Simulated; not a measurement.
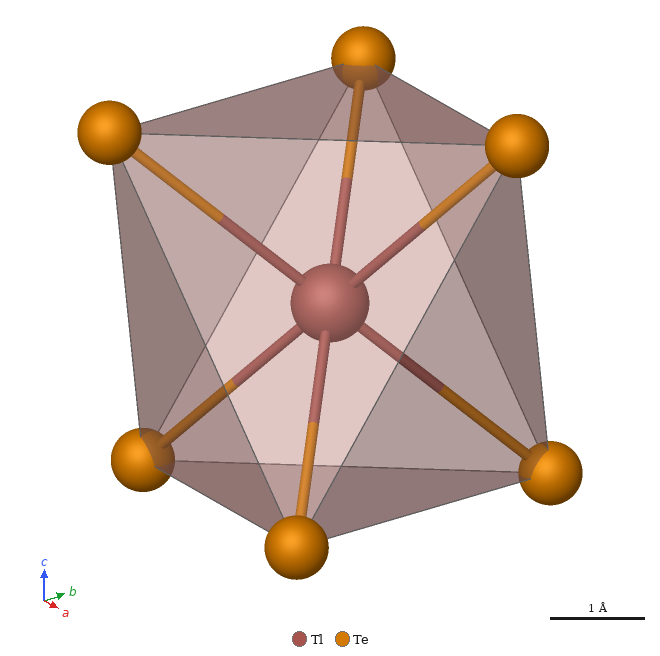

Coordination of Tl in TlSbTe2 (R-3m). Shape measures S are computed against regular polyhedra or, for capped shapes, the nearer of the equal-edge and equal-bond forms. Origin: a calculation's input that goes back to an entry of the Crystallography Open Database (an earlier step may have relaxed or displaced it).

### What geometry does the central atom have?

TlTe6: a slightly distorted octahedron (coordination number 6, S = 0.54; next best trigonal prism, S = 15.1).

### Does the central atom sit at the centroid of its ligands?

Yes, to within 0.01 Å; the site symmetry is -3m.

### How long are the bonds?

6 × Tl–Te 3.31 Å. The next neighbour, not counted, lies at 4.42 Å.

Cost: the run behind this (4 atoms in its input) took 2.7 min (wall time) on one thread (processor not recorded). The program was a development build.
